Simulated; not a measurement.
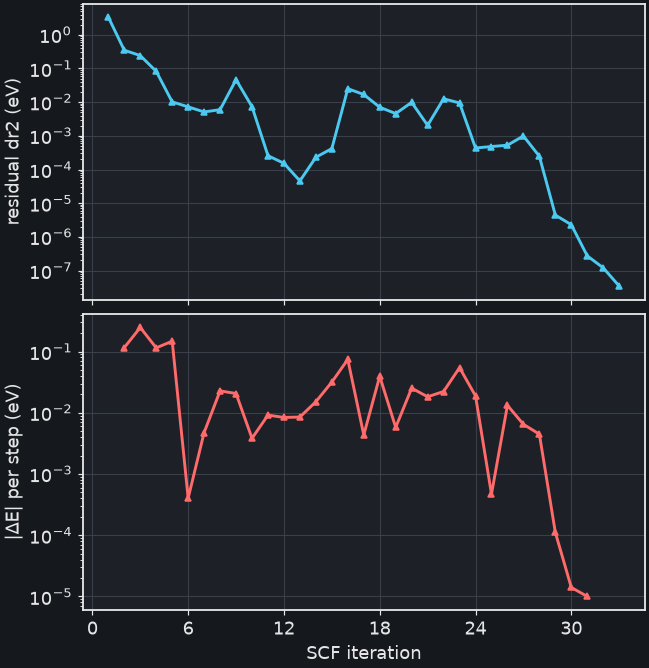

Plot: SCF iterations of a calculation: density residual dr2, step-to-step change of the Harris–Foulkes energy. The run: FeSe (P6_3/mmc, 8 atoms in the cell), by DFT, PBEsol, PAW, plane waves, scalar-relativistic; cutoff 420 eV, 4×4×1 k-mesh, Fermi–Dirac smearing of 0.1 eV, non-collinear spins. Setting under test: parallel moments fanned out by 15 degrees. Energy differences below 3 × 10⁻⁶ eV aren't drawn.

It converged, after 33 iterations. The residual falls unevenly and jumps up by a factor of two or more 5 times on the way down, most sharply at step 16 (by a factor of about 60). The program keeps the magnetisation out of the quasi-Newton mixer until iteration 6 and then restarts the mixer with it. The state reached needn't be the lowest one. The residual starts near 3 and ends near 3 × 10⁻⁸ eV.

Time and hardware: the run behind this (8 atoms in its input) needed 32 s (wall time) on 4 threads (processor not recorded). The program was a development build.
